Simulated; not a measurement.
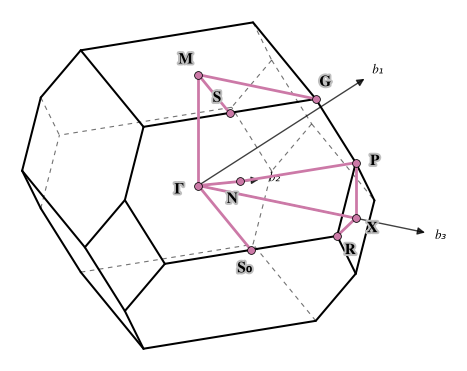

Crystal: CdIn₂Te₄, coordinates from a relaxation with DFT, PAW plane waves, pbe; the starting structure was generated, so it need not be a known form of this composition. The first Brillouin zone and its special points. Geometry calculated from the standardised cell; symmetry tolerance 0.002 Å.

Space group No. 82, I-4; a = 6.405 Å, b = 6.405 Å, c = 12.711 Å, α = 90.00°, β = 90.00°, γ = 90.00°.

Labels and path follow the convention of Hinuma et al. (2017), as computed by seekpath; the arrows show the directions of the reciprocal primitive vectors b₁, b₂, b₃, in which coordinates are given; lengths include the factor 2π.

### List the special points with their coordinates and distances from Γ.

```
point      k₁     k₂      k₃  length of k (1/Å)
    Γ       0      0       0              0.000
    M     1/2    1/2    −1/2              0.494
    X       0      0     1/2              0.694
    P     1/4    1/4     1/4              0.736
    N       0    1/2       0              0.549
   S₀  −0.313  0.313   0.313              0.615
    S   0.313  0.687  −0.313              0.615
    R  −0.127  0.127     1/2              0.716
    G     1/2    1/2  −0.127              0.716
```

### What is the zone's volume?

(2π)³ over the primitive cell's volume of 260.77 Å³: 0.951 Å⁻³.

Run time: the run behind this (7 atoms in its input) took 2.2 min on 2 threads (processor not recorded). Command: `dft run input.yaml --threads 2 --pin off --max-ram 3584MiB --backend cpu --events-out ev --progress --plain --runs-dir out`. The program was a development build.
